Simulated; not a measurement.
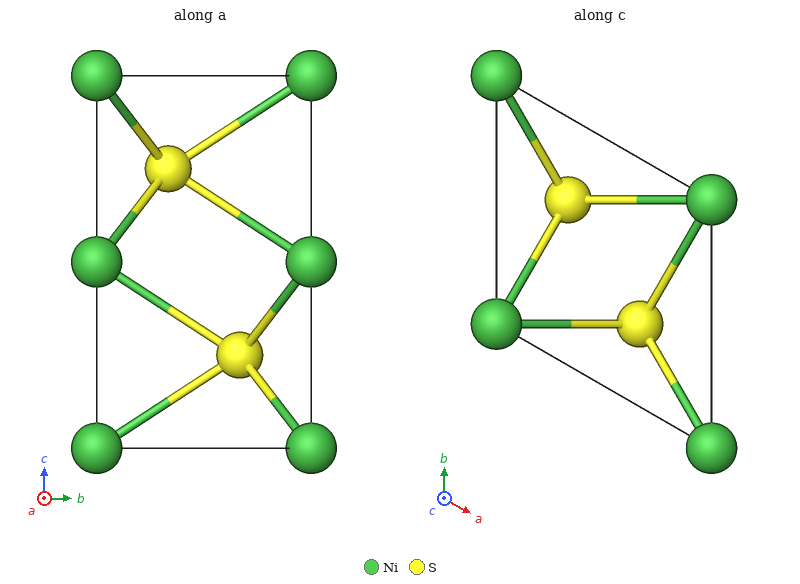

The crystal in a ball-and-stick representation, seen along the a axis and along the c axis. Lines trace the edges of the conventional unit cell.

NiS, space group P6_3/mmc (No. 194), a = 3.45 Å, b = 3.45 Å, c = 5.19 Å, α = 90.00°, β = 90.00°, γ = 120.00°.

The calculation used DFT PBEsol, scalar-relativistic, plane waves, PAW, with wavefunction cutoff 420 eV, a 15×15×8 grid in reciprocal space, Gaussian smearing of 0.1 eV, no spin polarisation (a spin-restricted run, not always the ground state).

**What is the electronic character?**

No gap: in this calculation bands cross the Fermi level.

**What is the pressure at this volume?**

The computed pressure is -7.0 GPa (stretched: it would shrink). The stress isn't hydrostatic: its largest component is 7.6 GPa in size.

The cell started as a measured structure from the Crystallography Open Database. Earlier steps of the study may have refined or changed the cell and positions. A calculation with the program used it as input.

At this level of theory the cell isn't at rest (stretched, at -7 GPa), so its distances can differ from those at equilibrium, the more so the softer the solid.

Timing: the PBEsol single point behind this (4 atoms in its input) needed 1.9 min of wall time on one thread of Arm Neoverse N1. The command was `dft run input.yaml --threads 1 --pin off --max-ram 2560MiB --backend cpu --events-out ev --progress --plain --runs-dir out`. The host was shared with other jobs. The program was a development build.
